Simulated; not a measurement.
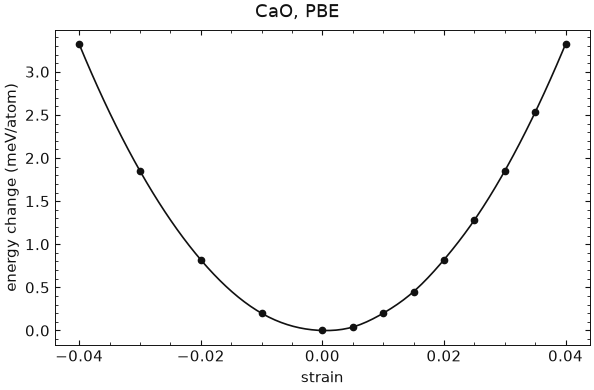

Plotted: energy change against strain for CaO, space group P6_3/mmc (No. 194).

Structure:
```xyz
4
Lattice="3.9920 0.0000 0.0000 -1.9960 3.4572 0.0000 0.0000 0.0000 4.7848" Properties=species:S:1:pos:R:3 pbc="T T T"
Ca    0.0000    2.3048    3.5886
Ca    1.9960    1.1524    1.1962
O     0.0000    2.3048    1.1962
O     1.9960    1.1524    3.5886
```

Computed with an electronic-structure code: homogeneous strain of a crystal along one Voigt pattern with engineering shear, fractional coordinates fixed, by plane-wave density functional theory with PAW datasets, free energies less that of the undisturbed cell; scalar-relativistic. Level: PBE, no spin polarisation.

- wave cutoff: 420 eV
- k mesh: 9×9×6
- occupations: Gaussian
- smearing width: 0.05 eV
- k shift: (0, 0, 0) (mesh steps)
- start: as given
- strain pattern: (0, 0, 0, 0, 0, 1) (xx yy zz yz xz xy with engineering shear)

The points at strain −0.03, −0.01, 0.02 and 0.04 follow from computed ones by symmetry.

Q: At which strain is the energy change least?

A: The lowest computed point is at strain 0.000 (0.00 meV/atom).

Q: Which elastic constant follows from the slope of the stress, and how large is it?

A: The slope of stress against strain at the start, which at zero pressure is the clamped-ion constant C66, is 39.9 GPa.

Limits of the calculation: odd k mesh can miss points on the zone edge; reference crystal is not relaxed.

The computed values:

```tsv
strain	energy change (meV/atom)
-0.040	3.32
-0.030	1.85
-0.020	0.82
-0.010	0.20
0.000	0.00
0.005	0.04
0.010	0.20
0.015	0.45
0.020	0.82
0.025	1.28
0.030	1.85
0.035	2.53
0.040	3.32
```

Run times: 9 of the runs behind this (PBE single point; inputs of 4 atoms) needed 2 to 6.5 s of wall time each (median 6 s), on one thread (processor not recorded). The program was a development build.
